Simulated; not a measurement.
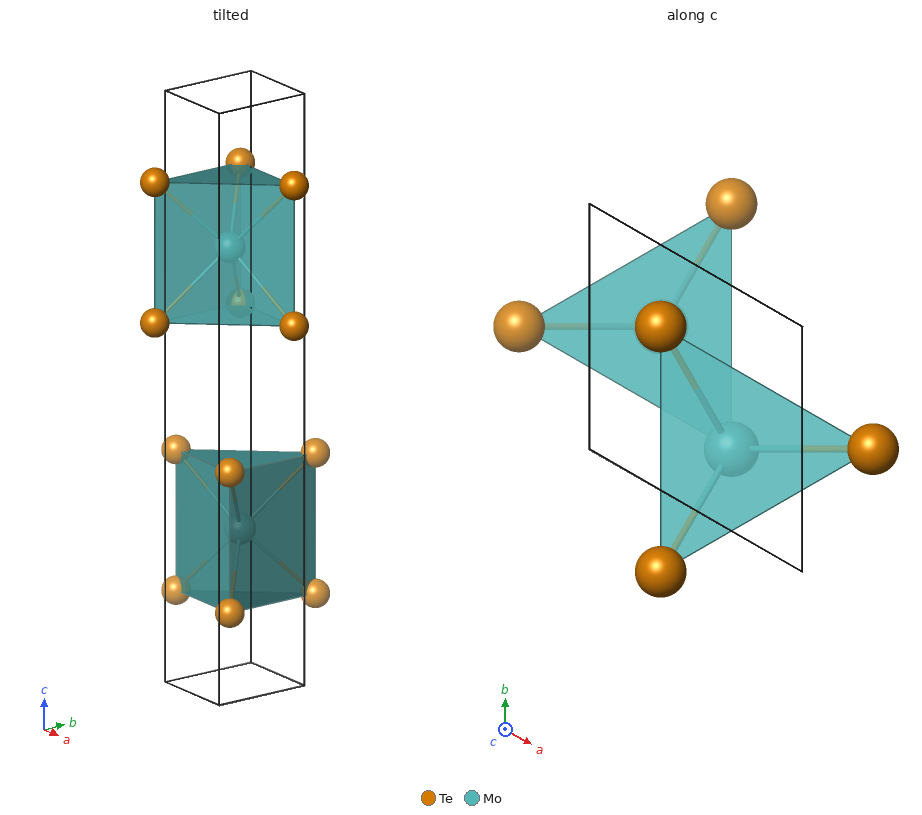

Crystal structure, polyhedral style, seen slightly off an axis and along the c axis. Thin lines show the conventional unit cell, with boundary atoms drawn in all their periodic places. Some neighbours outside the box are added. Cell: a = 3.56 Å, b = 3.56 Å, c = 15.21 Å, α = 90.00°, β = 90.00°, γ = 120.00°.

Starting structure: a structure as deposited in the Crystallography Open Database. Earlier steps of the study may have refined or changed the cell and positions. A calculation with the program used it as input.

> What is this?

Formula: Te2Mo. Its lattice is primitive hexagonal, its space group P6_3/mmc (No. 194). Type of structure: 2H molybdenite (MoS₂) type. Cell content 4 Te, 2 Mo; Z = 2. The polyhedra are MoTe6 trigonal prisms; they share edges. The neighbours of Te are three Mo in a trigonal pyramidal arrangement at about 2.7 Å. Each Mo is bonded to six Te in a trigonal prismatic arrangement at about 2.7 Å.

Level of theory and settings: DFT r2SCAN, scalar-relativistic, plane waves, PAW, plane-wave cutoff 500 eV, Brillouin-zone sampling on a 12×12×2 mesh, Gaussian smearing of 0.02 eV, no spin polarisation.

> Is the electronic structure metallic or gapped?

A semiconductor at this level, with a gap of 1.05 eV, indirect.

> State the Bader charges by element.

Te -0.35 e; Mo +0.69 e.

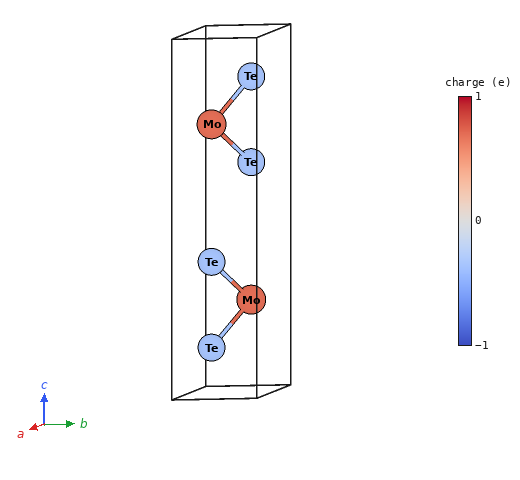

The atoms coloured by those charges. The run's cell of 6 atoms is drawn.

> Are forces and stress small enough to call this relaxed?

No. The largest force is 0.20 eV/Å, on Te. The pressure is -0.8 GPa, so the cell would contract. The stress isn't hydrostatic: its largest component is 1.8 GPa in size.

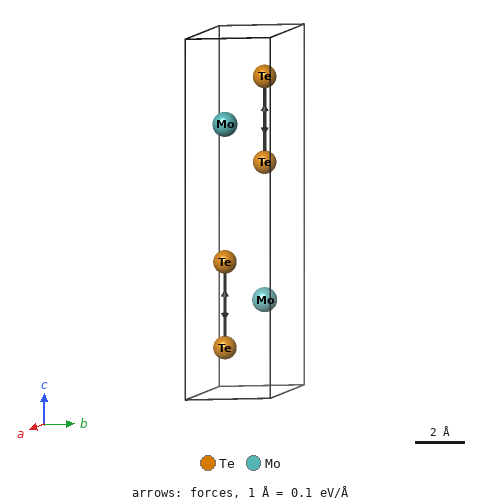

The forces as arrows. The run's cell of 6 atoms is drawn.

Time and hardware: the r2SCAN single point behind this (6 atoms in its input) took 3.2 min of wall time on one thread of Arm Neoverse V1, with a peak memory of 1.3 GiB. Launch command: `dft run input.yaml --threads 1 --pin off --max-ram 2560MiB --backend cpu --events-out ev --progress --plain --runs-dir out`. The host was shared, and the program was a development build.
